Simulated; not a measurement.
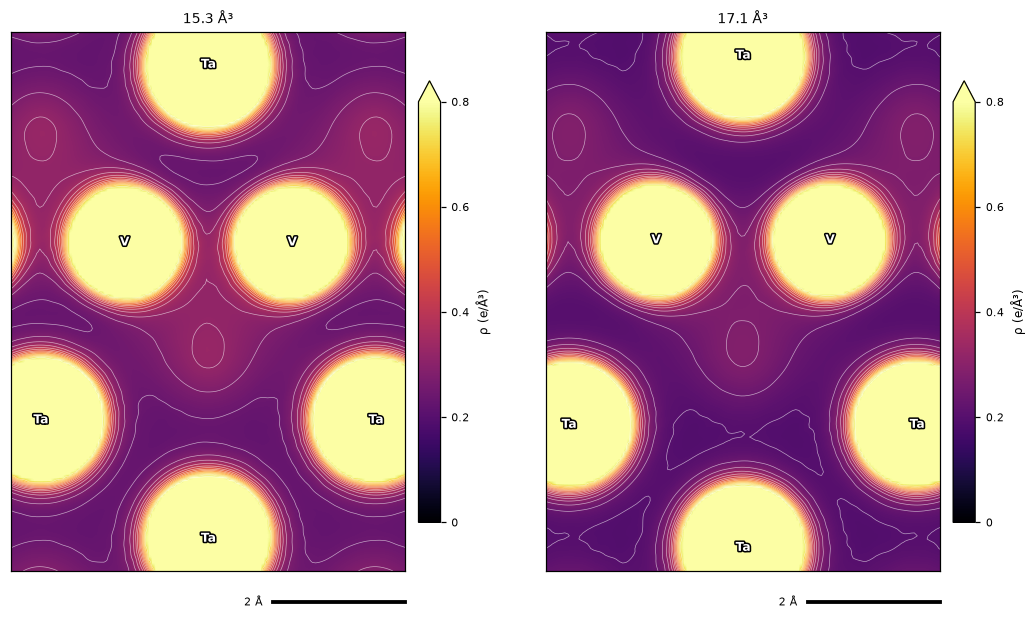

TaV$_{2}$. The valence electron density of cells scaled evenly to different volumes (given per atom above each panel), on the (11̄0) plane of each (indices in the axes of the cell below), at one length scale and on one colour scale.

The program warned that a starting moment wasn't kept; spin-polarised, but the moments vanished.

All numbers below come from DFT PBE, scalar-relativistic, plane waves, PAW.

In a PAW calculation such maps are meaningful between the atoms, not at the nuclei.

The largest cell:

```
CELL_PARAMETERS angstrom
0.00000 3.71783 3.71783
3.71783 0.00000 3.71783
3.71783 3.71783 0.00000
ATOMIC_POSITIONS crystal
Ta 0.50000 0.50000 0.50000
Ta 0.75000 0.75000 0.75000
V 0.12500 0.12500 0.12500
V 0.62500 0.12500 0.12500
V 0.12500 0.12500 0.62500
V 0.12500 0.62500 0.12500
```

| volume (Å³/atom) | V–V contact in the plane (Å) | ρ at its midpoint (e/Å³) | pressure (GPa) | 
| --- | --- | --- | --- |
| 15.29 | 2.531 | 0.327 | −2.2 | 
| 16.21 | 2.581 | ? | ? | 
| 17.13 | 2.629 | 0.282 | −19.0 | 

Q: Estimate the missing row, and compare with the calculation.

A: Over the known rows ln ρ falls by 1.51 per Å of V–V distance (the line through the two), which gives 0.303 e/Å³ at 2.581 Å; the calculation gives 0.302 e/Å³. For the pressure, a straight line in volume between the neighbouring rows gives −10.6 GPa; the calculation gives −11.9, lower because pressure rises ever faster on compression.

Time and hardware: 3 timed runs behind this (PBE single point; inputs of 6 atoms) needed 18 to 31 s of wall time each, on one thread of AMD EPYC 7R13 (Zen 3). Launch command: `dft run input.yaml --threads 1 --pin off --max-ram 2560MiB --backend cpu --events-out ev --progress --plain --runs-dir out`. The hosts were shared, so the times are rough. The program was a development build.
